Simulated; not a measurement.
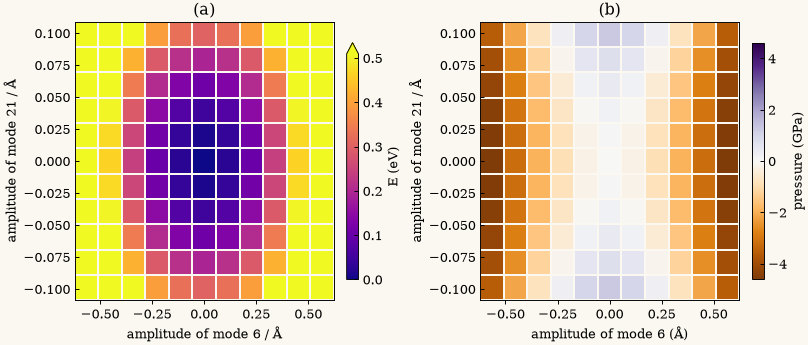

ZnO (P4_2/mnm, No. 136; 8 atoms in the cell). The energy is mapped over two normal modes frozen in (zone-centre modes of the 8-atom cell of this scan). First axis: amplitude of mode 6 (81 cm⁻¹), largest displacement. Second axis: amplitude of mode 21 (503 cm⁻¹), largest displacement. Nothing is relaxed (the cell and all other modes fixed). The scan uses an 11 × 11 grid; 36 points were computed and 85 follow by symmetry. Points are written as (first, second). Energies: eV per cell, counted from the lowest grid point. Level of theory: DFT LDA, scalar-relativistic, plane waves, PAW. Settings: cutoff 520 eV, k-mesh 6×6×8 in the order of the run's cell vectors, gaussian smearing 0.05 eV, no spin polarisation.

Panel (a) is the energy and panel (b) the computed pressure on the same grid.

Drawn: one coloured cell a grid point, one colour for all values above the top of the scale.

Q: How does the pressure vary over the map, and what is it at the lowest grid point?

A: It runs from −4.61 GPa at (−0.566 Å, 0.000 Å) to 1.23 GPa at (0.000 Å, −0.099 Å). At the lowest grid point, (0.000 Å, 0.000 Å), it is −0.01 GPa.

```csv
"second ↓, first →",−0.566,−0.453,−0.340,−0.226,−0.113,0.000,0.113,0.226,0.340,0.453,0.566
0.099,−3.60,−2.14,−0.79,0.29,0.99,1.23,0.99,0.29,−0.79,−2.14,−3.60
0.079,−3.96,−2.53,−1.21,−0.14,0.54,0.78,0.54,−0.14,−1.21,−2.53,−3.96
0.059,−4.25,−2.83,−1.53,−0.48,0.20,0.44,0.20,−0.48,−1.53,−2.83,−4.25
0.040,−4.45,−3.05,−1.76,−0.72,−0.04,0.19,−0.04,−0.72,−1.76,−3.05,−4.45
0.020,−4.57,−3.17,−1.89,−0.86,−0.19,0.04,−0.19,−0.86,−1.89,−3.17,−4.57
0.000,−4.61,−3.22,−1.94,−0.91,−0.24,−0.01,−0.24,−0.91,−1.94,−3.22,−4.61
−0.020,−4.57,−3.17,−1.89,−0.86,−0.19,0.04,−0.19,−0.86,−1.89,−3.17,−4.57
−0.040,−4.45,−3.05,−1.76,−0.72,−0.04,0.19,−0.04,−0.72,−1.76,−3.05,−4.45
−0.059,−4.25,−2.83,−1.53,−0.48,0.20,0.44,0.20,−0.48,−1.53,−2.83,−4.25
−0.079,−3.96,−2.53,−1.21,−0.14,0.54,0.78,0.54,−0.14,−1.21,−2.53,−3.96
−0.099,−3.60,−2.14,−0.79,0.29,0.99,1.23,0.99,0.29,−0.79,−2.14,−3.60
```

PAW datasets: the set soft_1.

Run time: the run behind this (8 atoms in its input) needed 19 min on 4 threads of Arm Neoverse V1. Command: `dft run input.yaml --threads 4 --pin off --max-ram 8192MiB --backend cpu --events-out ev --progress --plain --runs-dir out`. The host was shared, so the time is rough. The program was a development build.
